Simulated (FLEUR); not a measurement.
**CoO: 7 runs along one coordinate**

System: CoO (R-3m, 2 atoms in the cell).
Method: Kohn-Sham DFT of a periodic cell, PBE, all-electron, spin-polarised (FLEUR MaX-R8.1 (later development tree)).

The 7 runs differ only in the geometry, by an even scaling of the cell at fixed fractional positions. The structure derives from a Materials Project entry.

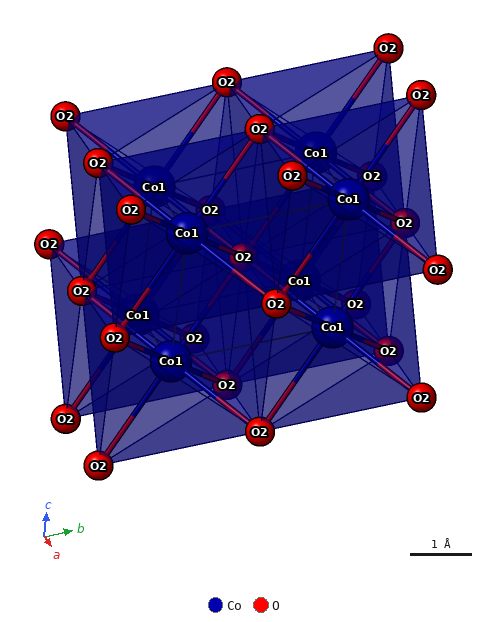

Figure 1. The structure of run 4 (polyhedral view of the cell of the calculation, seen slightly off an axis; polyhedra are completed across the faces of the cell; atoms are numbered from 1 in the order of the input). An atom can appear more than once, as a periodic image.

### Input of run 4
```
<?xml version="1.0" encoding="UTF-8" standalone="no"?>
<fleurInput fleurInputVersion="0.39">
   <comment>
      CoO                                                                                                 
   </comment>
   <calculationSetup>
      <cutoffs Kmax="4.8" Gmax="14.9" GmaxXC="14.9" numbands="0"/>
      <scfLoop itmax="60" minDistance="0.00001" maxIterBroyd="15" imix="Anderson" alpha="0.05" precondParam="0.0" spinf="2.0" sdNocoIR="T"/>
      <coreElectrons ctail="T" frcor="F" kcrel="0" coretail_lmax="0"/>
      <xcFunctional name="pbe" relativisticCorrections="F"/>
      <magnetism jspins="2"/>
      <soc l_soc="F" theta="0.0" phi="0.0" spav="F"/>
      <expertModes spex="0" secvar="F"/>
      <geometryOptimization l_f="T" forcealpha="1.0" forcemix="BFGS" epsdisp="0.0005" epsforce="0.0002"/>
      <ldaU l_linMix="F" mixParam="0.05" spinf="1.0"/>
   </calculationSetup>
   <cell>
      <bzIntegration valenceElectrons="23.0" mode="hist" fermiSmearingEnergy="0.00183747">
         <kPointListSelection listName="default-1"/>
         <!-- k-points included here -->
         <xi:include xmlns:xi="http://www.w3.org/2001/XInclude" href="kpts.xml"> </xi:include>
      </bzIntegration>
      <!-- symmetry operations included here -->
      <xi:include xmlns:xi="http://www.w3.org/2001/XInclude" href="sym.xml"> </xi:include>
      <bulkLattice scale="1.0">
         <bravaisMatrix>
            <row-1>    2.8449251280313121     1.6425182885426093     4.6107936167605938</row-1>
            <row-2>   -2.8449251280313121     1.6425182885426093     4.6107936167605938</row-2>
            <row-3>    0.0000000000000000    -3.2850365770852186     4.6107936167605938</row-3>
         </bravaisMatrix>
      </bulkLattice>
   </cell>
   <atomSpecies>
      <species name="Cobalt (Co2.000" element="Co" atomicNumber="27">
         <mtSphere radius="2.04" gridPoints="697" logIncrement="0.017"/>
         <atomicCutoffs lmax="8" lnonsphr="8"/>
         <electronConfig flipSpins="F">
            <coreConfig>(1s1/2) (2s1/2) (2p1/2) (2p3/2)</coreConfig>
            <valenceConfig>(3s1/2) (3p1/2) (3p3/2) (4s1/2) (3d3/2) (3d5/2)</valenceConfig>
            <stateOccupation state="(3d3/2)" spinUp="1.5" spinDown="1.3"/>
            <stateOccupation state="(3d5/2)" spinUp="3.0" spinDown="1.2"/>
         </electronConfig>
         <energyParameters s="4" p="4" d="3" f="4"/>
         <lo type="SCLO" l="0" n="3" eDeriv="0"/>
         <lo type="SCLO" l="1" n="3" eDeriv="0"/>
         <lo type="SCLO" l="1" n="3" eDeriv="1"/>
         <lo type="SCLO" l="2" n="3" eDeriv="2"/>
         <lo type="SCLO" l="3" n="4" eDeriv="2"/>
      </species>
      <species name="Oxygen (O)" element="O" atomicNumber="8">
         <mtSphere radius="1.56" gridPoints="533" logIncrement="0.02"/>
         <atomicCutoffs lmax="8" lnonsphr="8"/>
         <electronConfig flipSpins="F">
            <coreConfig>(1s1/2)</coreConfig>
            <valenceConfig>(2s1/2) (2p1/2) (2p3/2)</valenceConfig>
            <stateOccupation state="(2p1/2)" spinUp="0.666667" spinDown="0.666667"/>
            <stateOccupation state="(2p3/2)" spinUp="1.333333" spinDown="1.333333"/>
         </electronConfig>
         <energyParameters s="2" p="2" d="3" f="4"/>
         <lo type="SCLO" l="0" n="2" eDeriv="2"/>
         <lo type="SCLO" l="1" n="2" eDeriv="2"/>
         <lo type="SCLO" l="2" n="3" eDeriv="2"/>
      </species>
   </atomSpecies>
   <atomGroups>
      <atomGroup species="Cobalt (Co2.000">
         <relPos label="                   1">.0000000000 .0000000000 .0000000000</relPos>
         <force calculate="T" relaxXYZ="TTT"/>
      </atomGroup>
      <atomGroup species="Oxygen (O)">
         <relPos label="                   2">1.000/2.000 1.000/2.000 1.000/2.000</relPos>
         <force calculate="T" relaxXYZ="TTT"/>
      </atomGroup>
   </atomGroups>
   <output dos="F" band="F" slice="F">
      <checks vchk="F" cdinf="F"/>
      <bandDOS minEnergy="-.5*Htr" maxEnergy="0.5*Htr" sigma="0.015" storeEVData="T"/>
      <vacuumDOS vacdos="F" integ="F" star="F" nstars="0" locx1="0.0" locy1="0.0" locx2="0.0" locy2="0.0" nstm="0" tworkf="0.0"/>
      <unfoldingBand unfoldBand="F" supercellX="1" supercellY="1" supercellZ="1"/>
      <plotting iplot="0" polar="F">
         <plot TwoD="T" vec1="  1.0  0.0  0.0" vec2="  0.0  1.0  0.0" vec3="  0.0  0.0  1.0" zero="  0.0  0.0  0.0" file="plot"/>
      </plotting>
      <chargeDensitySlicing numkpt="0" minEigenval="0.0" maxEigenval="0.0" nnne="0" pallst="F"/>
      <specialOutput eonly="F"/>
      <moessbauerParams electricFieldGradient="T" isomerShift="T" coreHyperfine="T" valenceHyperfine="T"/>
      <magneticCircularDichroism mcd="F" energyLo="-10.0" energyUp="0.0"/>
   </output>
  <!-- We include the file relax.xml here to enable relaxations (see documentation) -->
  <xi:include xmlns:xi="http://www.w3.org/2001/XInclude" href="relax.xml"> <xi:fallback/> </xi:include>
</fleurInput>
```

Command:
```bash
inpgen -f crystal.txt -profile fastHighL; fleur_MPI
```

Lattice vectors (Å) and fractional positions of run 4:
```
   1.505470    0.869183    2.439927
  -1.505470    0.869183    2.439927
   0.000000   -1.738366    2.439927
Co  0.000000  0.000000  0.000000
O   0.500000  0.500000  0.500000
```

Run 3 has the same physical settings and fractional positions; its lattice vectors (Å) are:
```
   1.495365    0.863350    2.423551
  -1.495365    0.863350    2.423551
   0.000000   -1.726699    2.423551
```

### Results, with one run withheld

```tsv
run	volume per atom (Å³)	free energy per atom, from the lowest run given (meV)
1	9.003	19.43
2	9.195	8.28
3	9.387	?
4	9.578	0.00
5	9.770	2.14
6	9.961	8.00
7	10.153	17.32
```

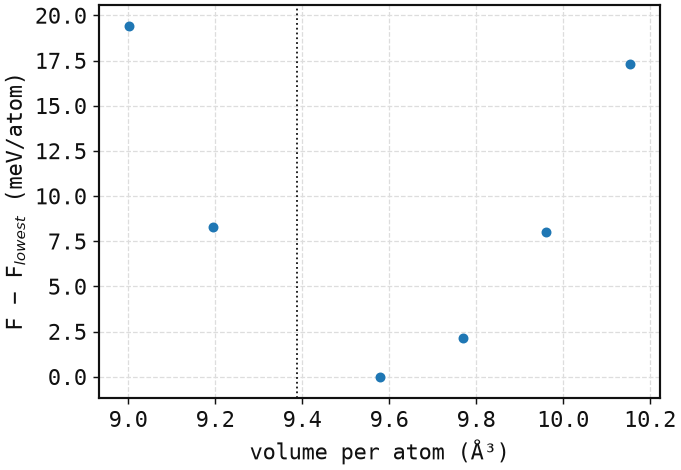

Figure 2. Free energy per atom of the runs given; the dotted line marks run 3.

Fit the runs given and predict run 3.

A cubic polynomial in V^(−2/3) (the Birch–Murnaghan form), fitted to the 6 runs given, misses them by at most 0.01 meV per atom. With x = V^(−2/3) − 0.22145 Å⁻², it reads F = 0.037843 − 179.97 x + 2.3277e+05 x² − 4.6239e+05 x³ (meV per atom). At run 3 it gives 1.93 meV per atom, and the run itself gives 1.90. The fit has its minimum at 9.571 Å³ per atom, where V d²F/dV² gives 170 GPa. Cell shape and fractional positions are held, so this is the stiffness under even scaling; the relaxed bulk modulus wasn't computed.

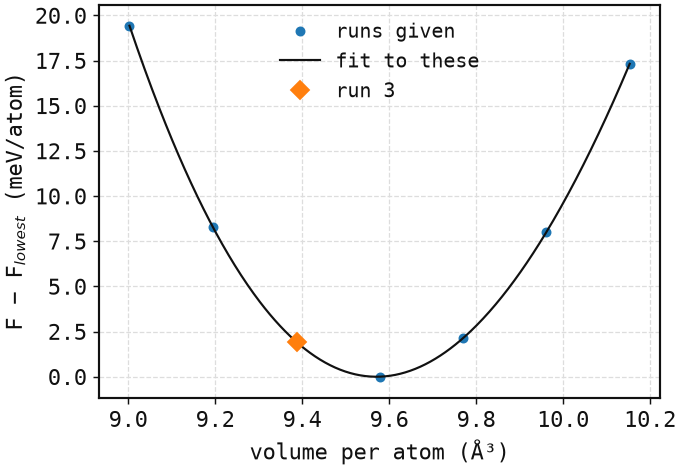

Figure 3. The fit and the withheld run.

### Output (run 3)
```
Welcome to FLEUR        (www.flapw.de)
      MaX-Release 8.1          (www.max-centre.eu)

 ========== k-point set info ==========
 Selected k-point list: default-1
 k-point list type: mesh
 11 x 11 x 11
 Number of k points: 146

 ------------Calculation Setup---------------------------
 Number of MPI-tasks      :            1
 Number of PE/node        :            1
 Number of OMP-threads    :            1
 Most efficient MPI parallelization for:
           1           2          73         146
 Additional eigenvalue parallelization possible
 Number of basis functions:          329
 Approximate size of matrices (H+S) per k-point:         0.002 GB
 --------------------------------------------------------

 Iteration:     1   Distance:      27.44573620 me/bohr^3

 Iteration:     2   Distance:      24.08790997 me/bohr^3

 Iteration:     3   Distance:      17.90194679 me/bohr^3

 Iteration:     4   Distance:      22.17970898 me/bohr^3

 Iteration:     5   Distance:      14.00706430 me/bohr^3

 Iteration:     6   Distance:      11.01551722 me/bohr^3

 Iteration:     7   Distance:       8.97025032 me/bohr^3

 Iteration:     8   Distance:       7.54702900 me/bohr^3

 Iteration:     9   Distance:       4.60614827 me/bohr^3

 Iteration:    10   Distance:       2.71459638 me/bohr^3

 Iteration:    11   Distance:       0.59606380 me/bohr^3

 Iteration:    12   Distance:       0.48514880 me/bohr^3

 Iteration:    13   Distance:       0.43272707 me/bohr^3

 Iteration:    14   Distance:       0.22117478 me/bohr^3

 Iteration:    15   Distance:       0.11882605 me/bohr^3

 Iteration:    16   Distance:       0.10987059 me/bohr^3

 Iteration:    17   Distance:       0.05488666 me/bohr^3

 Iteration:    18   Distance:       0.03106275 me/bohr^3

 Iteration:    19   Distance:       0.01644487 me/bohr^3

 Iteration:    20   Distance:       0.02356668 me/bohr^3

 Iteration:    21   Distance:       0.01197647 me/bohr^3

 Iteration:    22   Distance:       0.01038230 me/bohr^3

 Iteration:    23   Distance:       0.01219222 me/bohr^3

 Iteration:    24   Distance:       0.00930677 me/bohr^3

 Iteration:    25   Distance:       0.00362551 me/bohr^3

 Iteration:    26   Distance:       0.00341359 me/bohr^3

 Iteration:    27   Distance:       0.00068589 me/bohr^3

 Iteration:    28   Distance:       0.00038450 me/bohr^3

 Iteration:    29   Distance:       0.00004305 me/bohr^3

 Iteration:    30   Distance:       0.00004177 me/bohr^3

 Iteration:    31   Distance:       0.00002845 me/bohr^3

 Iteration:    32   Distance:       0.00002076 me/bohr^3

 Iteration:    33   Distance:       0.00001462 me/bohr^3

 Iteration:    34   Distance:       0.00000398 me/bohr^3

 ********************************************************************
 Run finished successfully
 Stop message:
   all done
 ********************************************************************
```

Wall time of the runs with 2 atoms in the input: PBE equation of state (6 runs), 2.8 to 3.3 min each; PBE single point, 6.8 min. They ran on one thread of Intel Xeon 6975P-C (Granite Rapids). This isn't a like-for-like benchmark. The hosts were shared with other jobs.
